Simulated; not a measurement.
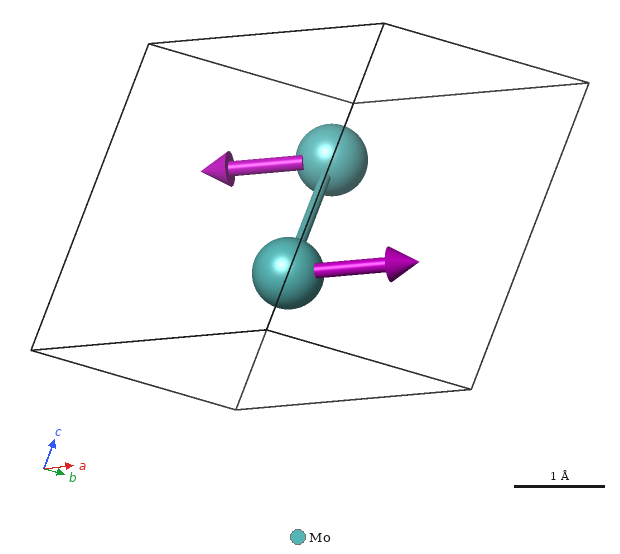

Lattice vibrations of crystalline Mo, at the zone centre of a doubled cell. The levels lie at 44, 223, 270 cm⁻¹. One mode is drawn. The purple arrows give the relative displacements of the atoms. The picture is a ball-and-stick view of the cell of the calculation, seen from a free direction.

These are results of an electronic-structure code, DFT r2SCAN, scalar-relativistic, plane waves, PAW, not measurements. Set-up: plane-wave cutoff 500 eV; k-point mesh 24 × 24 × 24; occupations gaussian; smearing width 0.15 eV; no spin polarisation.

Q: Which of these frequencies is the drawn mode's?

A: The level at 44 cm⁻¹. This is a non-degenerate mode, the lowest level (the three translations aside). All motion is along a of the drawn cell; atoms of one kind move against one another, with no net shift of their sublattice. It changes sign from one half of the doubled cell to the other: it belongs to the zone boundary, q = (0, 1/2, 1/2) in the reciprocal vectors of the undoubled cell.

Timing: the r2SCAN phonon run behind this took 9.2 min (wall time) on 2 threads of Intel Xeon 6975P-C (Granite Rapids), with a peak memory of 3.4 GiB. The host was shared, and the program was a development build.
